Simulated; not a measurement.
The calculation's input:

```
crystal:
  lattice:
    - [4.8053195915, 0.0, 0.0]
    - [0.0, 4.8053195915, 0.0]
    - [0.0, 0.0, 3.3521811278]
  atoms:
    - { symbol: Pb, position: [0.0, 0.0, 0.0] }
    - { symbol: Pb, position: [0.5, 0.5, 0.5] }
    - { symbol: O, position: [0.3070932145, 0.3070932145, 0.0] }
    - { symbol: O, position: [0.1929067855, 0.8070932145, 0.5] }
    - { symbol: O, position: [0.6929067855, 0.6929067855, 0.0] }
    - { symbol: O, position: [0.8070932145, 0.1929067855, 0.5] }
basis:
  ecutwfc: 420
kpoints:
  mp_grid: { grid: [8, 8, 10] }
hamiltonian:
  xc: pbesol
scf:
  occupations: { method: gaussian, width: 0.1 }
output:
  forces: true
  stress: true
  eigenvalues: true
  write_density: true
  write_potential: true
  elf: true
  volumetric_format: npy
relax:
  adjacent_minimum: "off"
  f_tol: 0.008
  max_steps: 50
  cell: { stress_tol: 0.08, p_target: 15.0 }
```

Launched as:

```sh
dft run input.yaml --threads 1 --pin off --max-ram 2560MiB --backend cpu --events-out ev --progress --plain --runs-dir out
```

Below, planes, directions and counts refer to the conventional cell (a = 4.78 Å, b = 4.78 Å, c = 3.39 Å, α = 90.00°, β = 90.00°, γ = 90.00°).

The fields are those of the run's last geometry, not of the input's.

Space group P4₂/mnm; computed pressure about 15 GPa in this cell.

All numbers below come from DFT PBEsol, scalar-relativistic, plane waves, PAW.

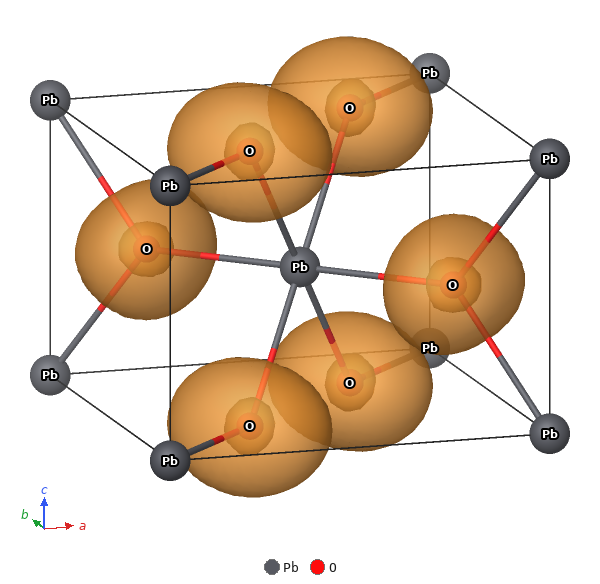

PbO₂. Isosurface of the electron localisation function at 0.65 (orange), seen slightly off an axis. Only the valence region is drawn (cores and ρ < 0.01 e/Å³ removed). Sticks mark near contacts.

Core electrons are frozen (PAW), and the valence fields are smoothed inside the atomic spheres.

### What do the ELF domains correspond to?

The surface consists of four regions wrapped around O (the valence shell of each), counted in one cell of 6 atoms. Regions shared between cells count once.

Values along some short contacts:
Pb–O (2.08 Å): the ELF peaks at about 0.80 in the valence shell of O, 0.6 Å from its nucleus, and drops to about 0.25 between the two atoms. Pb–O (2.14 Å): the ELF peaks at about 0.80 in the valence shell of O, 0.6 Å from its nucleus, and drops to about 0.25 between the two atoms.

### Does the calculation make it a metal, or give it a gap?

It is metallic or semimetallic at this level of theory: no gap opens.

The run behind this (6 atoms in its input) needed 2 min on one thread of Arm Neoverse V1, with a peak memory of 0.46 GiB. The host was shared, and the program was a development build.
